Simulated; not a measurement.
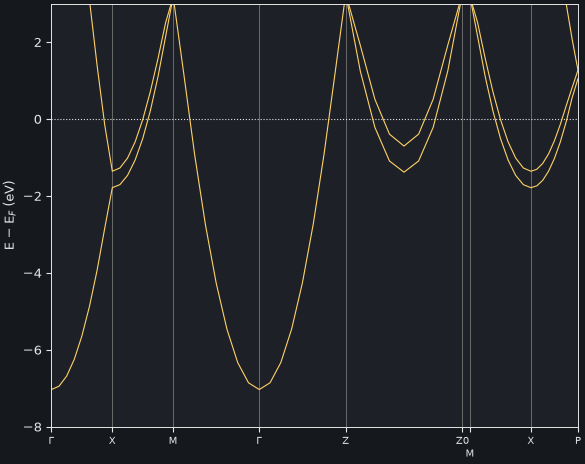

Band structure. Energies are counted from the Fermi level. The path runs straight from each named point to the next.

> Which system does the plot belong to?
A. N, space group Fm-3m, 1 atom in the cell; PBE
B. Mg, space group I4/mmm, 1 atom in the cell; PBEsol
C. Te, space group P3_121 (No. 152), 3 atoms in the cell; PBE

B. A metal: 2 bands cross the Fermi level along this path. Bands cross the Fermi level on Γ–X, X–M, M–Γ, Γ–Z, Z–Z0, M–X and X–P, and not on Z0–M.

Method: DFT, PBEsol, all-electron PAW with datasets made for the crystal, scalar-relativistic, no spin polarisation, 15×15×15 k mesh.

Cost: 3 timed runs behind this took 4.8 to 35 s of wall time each, on one thread (processor not recorded). The program was a development build.
